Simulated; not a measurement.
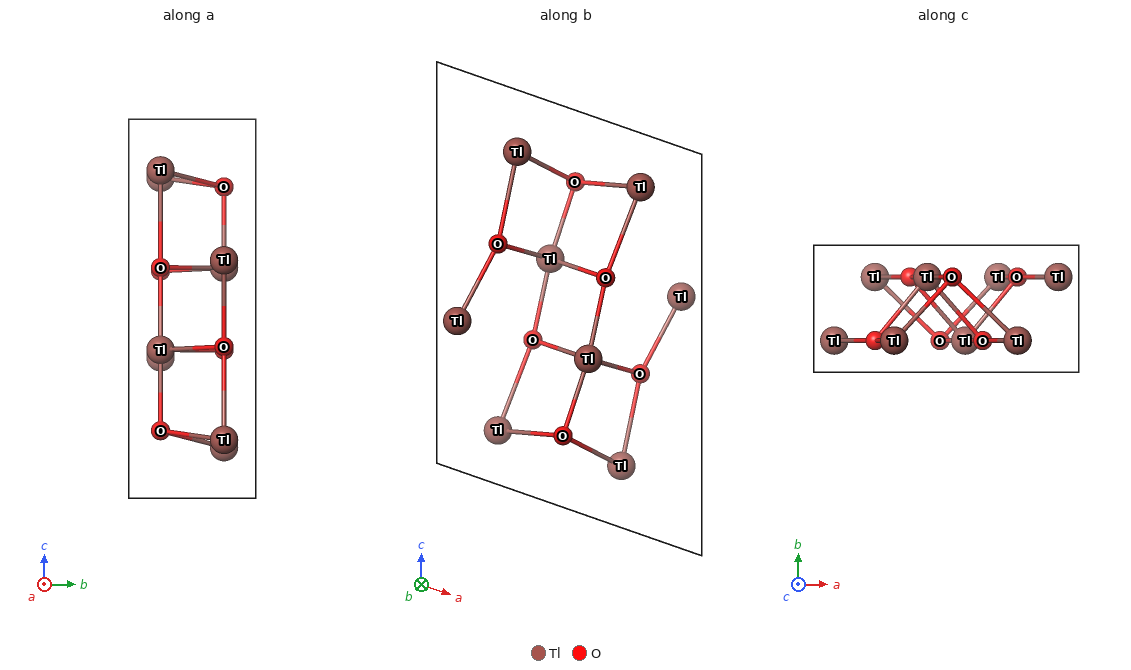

The crystal in a ball-and-stick representation, seen along the a axis, along the b axis and along the c axis. The frame is the conventional unit cell; atoms at its boundary are shown with their periodic copies.

Sticks join O–Tl up to 2.74 Å (cut-off distances).

Question: Determine the stoichiometry.

Answer: Tl4O3. The cell holds 8 Tl, 6 O, counting shared atoms by their share.

Question: What kind of lattice is this?

Answer: Primitive monoclinic.

Question: Space group?

Answer: P2_1/m (No. 11).

The structure was taken from a structure listed in the Materials Project. Earlier steps of the study may have refined or changed the cell and positions. It was run through an electronic-structure code as a DFT input.

Time and hardware: the PBE single point behind this (14 atoms in its input) took 6.8 s of wall time on 4 threads of Arm Neoverse V2, with a peak memory of 0.98 GiB. The host was shared with other jobs. The program was a development build.
